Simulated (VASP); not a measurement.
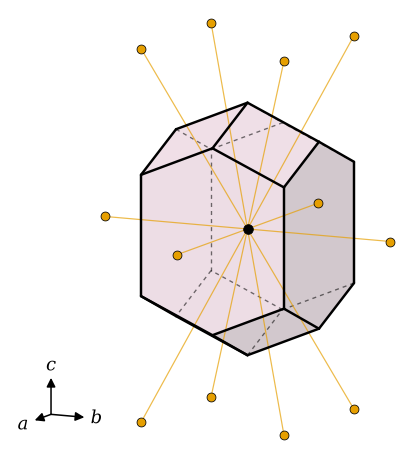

Crystal: LaCu₂Si₂, a cell listed in the Materials Project, as set up for an electronic-structure calculation. The Wigner–Seitz cell of the crystal's lattice, with lines to the lattice points that define its faces. Symmetry computed with spglib at a tolerance of 0.002 Å; standard conventional cell.

a = 4.143 Å, b = 4.143 Å, c = 9.890 Å, α = 90.00°, β = 90.00°, γ = 90.00°; lattice centring I.

**What is the cell's combinatorial type?**

An elongated dodecahedron: 12 faces (8 with 4 edges, 4 with 6 edges), 28 edges, 18 vertices. Its volume is that of the primitive cell, 84.9 Å³.

**Which lattice vectors do the faces bisect?**

```json
{"example": "a", "length (Å)": "4.14", "faces": "4", "edges of each": "6", "area (Å²)": "16.9"}
{"example": "1/2 a + 1/2 b + 1/2 c", "length (Å)": "5.75", "faces": "8", "edges of each": "4", "area (Å²)": "5.0"}
```

Run time: the PBE single point behind this (5 atoms in its input) took 5.6 min of wall time on one MPI rank of AMD EPYC 9R45 (Zen 5). The command was `mpirun -np 1 vasp_std > vasp.out`. The host was shared with other jobs.
